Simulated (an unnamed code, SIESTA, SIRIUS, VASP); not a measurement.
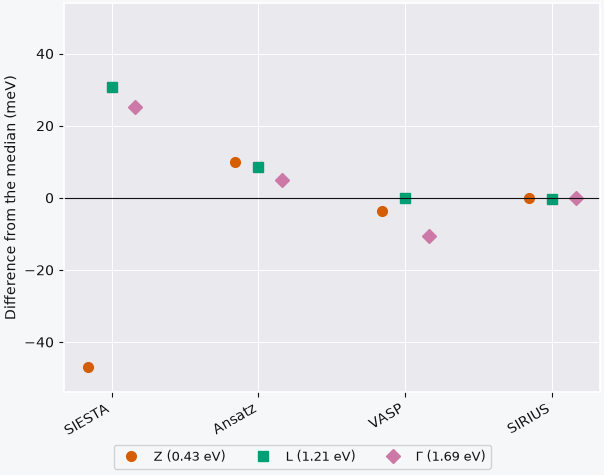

Lowest conduction level at each named k point, counted from the valence-band top at Z, for InSe, space group R3m (No. 160), 4 atoms in the primitive cell; a = 4.000 Å, c = 25.320 Å (hexagonal axes). Four programs ran PBE (no spin polarisation, no spin-orbit coupling) on the same cell and 8×8×8 k mesh. The plot shows each result less the median of the plane-wave runs, which the legend gives. In reduced coordinates of the cell that was run, Z is (0.5, 0.5, 0.5) and L is (0.5, 0, 0).

### How well do the programs agree?

The plane-wave programs (unnamed code, VASP and SIRIUS) agree within 16 meV at these points; their potentials differ as well, also in the shells treated as valence. SIESTA departs by up to −47 meV (at Z).

```csv
program,kind,valence electrons,Z (eV),L (eV),Γ (eV)
SIESTA,local basis,58,0.385,1.241,1.718
unnamed code,plane waves,58,0.442,1.219,1.698
VASP,plane waves,38,0.429,1.211,1.683
SIRIUS,plane waves,58,0.432,1.210,1.693
```

Settings. PseudoDojo 0.4 standard (PBE files), Fermi-Dirac smearing of 0.05 eV (SIESTA 5.4.2). Unnamed-code PAW, 420 eV cutoff, Fermi-Dirac smearing of 0.05 eV (unnamed code). VASP PAW PBE potentials, release 64 (In_d, Se), 520 eV cutoff, Fermi-Dirac smearing of 0.05 eV (VASP). PseudoDojo 0.4.1 PBE standard (scalar relativistic), 1177 eV cutoff, Fermi-Dirac smearing of 0.05 eV (SIRIUS 7.10.0).

Spin-orbit coupling is left out, which matters for In and Se. LDA, GGA and most meta-GGA functionals understate gaps. SIESTA: the basis of atomic orbitals isn't converged, which shifts gaps and empty levels.

Cost of the runs:

- unnamed code: 14 s of wall time on 1 thread of an Intel Xeon at 2.3 GHz, started by `dft run input.yaml --threads 1 --pin off --max-ram 3584MiB --backend cpu --events-out ev --progress --plain --runs-dir out`.
- VASP: started by `mpirun -np 1 vasp_std > vasp.out`.
- SIESTA: started by `siesta InSe.fdf > InSe.out 2>&1`.

Timed once on a shared host, so it is rough. A time includes anything else that the run computed. The unnamed code was a development build.
